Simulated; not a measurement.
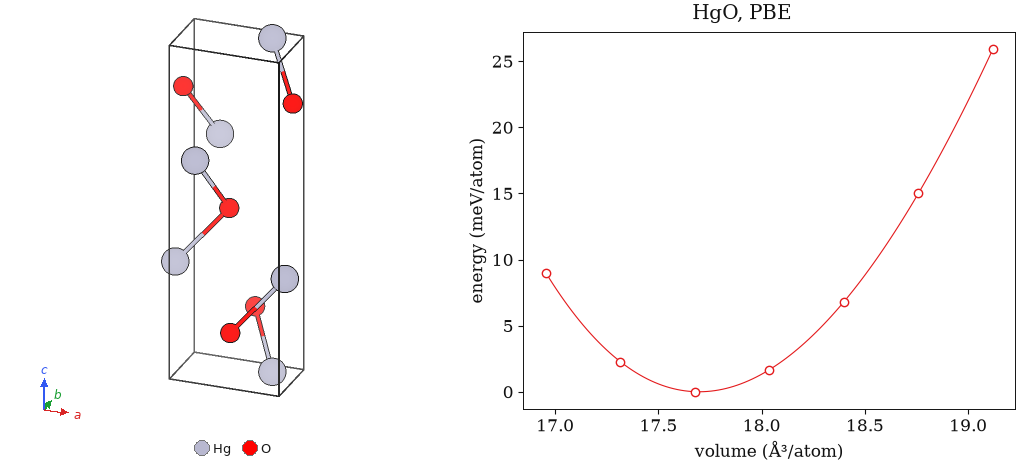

Plotted: energy against volume for HgO, space group P3_221 (No. 154). The conventional cell is drawn beside the plot.

Structure:
```cif
data_structure
_symmetry_space_group_name_H-M 'P 1'
_symmetry_Int_Tables_number 1
_cell_length_a 3.7473
_cell_length_b 3.7473
_cell_length_c 8.8990
_cell_angle_alpha 90.000
_cell_angle_beta 90.000
_cell_angle_gamma 120.000
_cell_volume 108.22
loop_
_atom_site_label
_atom_site_type_symbol
_atom_site_fract_x
_atom_site_fract_y
_atom_site_fract_z
_atom_site_occupancy
Hg1 Hg 0.00000 0.23467 0.33333 1
Hg2 Hg 0.23467 0.00000 0.66667 1
Hg3 Hg 0.76533 0.76533 0.00000 1
O1 O 0.00000 0.55507 0.83333 1
O2 O 0.55507 0.00000 0.16667 1
O3 O 0.44493 0.44493 0.50000 1
```

Method: plane-wave DFT, no spin polarisation; energies at scaled volumes of the given cell, shape and fractions fixed, counted from the fit's minimum, third-order Birch-Murnaghan fit. Level: PBE.

- k mesh: 8×8×3
- occupations: Fermi–Dirac
- smearing width: 0.05 eV
- potentials: built-in PAW
- wave cutoff: 420 eV
- density cutoff: 1680 eV

From this curve and the settings, what does the calculation give for the pressure at the same points?

The pressure falls from 4.05 GPa at volume 16.95 Å³/atom to −5.40 GPa at 19.12 Å³/atom, and changes sign near 17.70 Å³/atom.

```
volume (Å³/atom)  pressure (GPa)
           16.95            4.05
           17.32            1.96
           17.68            0.10
           18.04           -1.54
           18.40           -2.99
           18.76           -4.27
           19.12           -5.40
```

Keep in mind: spin-orbit coupling left out, heavy elements; the atomic fractions, and in a volume scan the shape, are frozen while scaling, which makes layered, chain and framework solids too stiff.

Time and hardware: the PBE equation of state behind this (6 atoms in its input) needed 41 s of wall time on 2 threads of Arm Neoverse V1. The host was shared, and the program was a development build.
